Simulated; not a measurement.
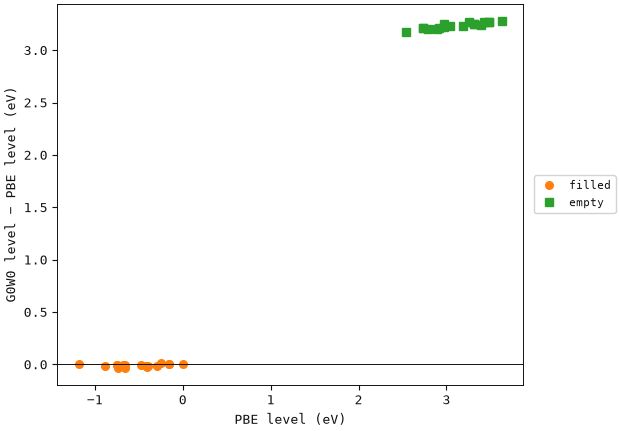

Change of each level from PBE to G0W0 against its PBE energy, both sets counted from their own valence top.

System: SO$_{2}$, space group Aea2, 6 atoms in the primitive cell, relaxed with r2SCAN+rVV10; a = 5.86 Å, b = 4.17 Å, c = 4.17 Å, α = 88.04°, β = 90.00°, γ = 90.00°. Starting point: PBE, built-in PAW set, no spin polarisation, no spin-orbit coupling, 2×4×4 k mesh, 420 eV cutoff, fixed occupations. Many-body step: G0W0 with empty bands 303, screening cutoff 120 eV and frequency treatment contour deformation.

Q: By how much does the gap open?

A: Over the k points that were corrected, the smallest gap goes from 2.54 eV in PBE (Y to Γ) to 5.71 eV in G0W0 (Y to Γ), a change of +3.17 eV (+125 %).

Q: Is the correction a rigid shift of the empty levels?

A: Counted from the valence top, the lowest empty level moves by +3.17 eV at Γ, +3.25 eV at Y and +3.21 eV at Z; over the 9 points that were corrected the shifts run from +3.17 to +3.28 eV: a spread of 0.11 eV on a mean of 3.22 eV, so one scissor shift describes this level well.

Q: What are the quasiparticle weights at the band edges?

A: The quasiparticle weight (renormalisation factor) lies between 0.75 and 0.78 for the top filled and first empty levels.

| k point | PBE direct gap (eV) | G0W0 direct gap (eV) |
| --- | --- | --- |
| Γ | 3.28 | 6.48 |
| Y | 3.39 | 6.64 |
| Z | 3.49 | 6.70 |

The k mesh is coarse (spacing up to 0.54 Å⁻¹), so the values aren't converged. Bands, cutoffs and mesh are finite, so these values aren't at the basis limit.
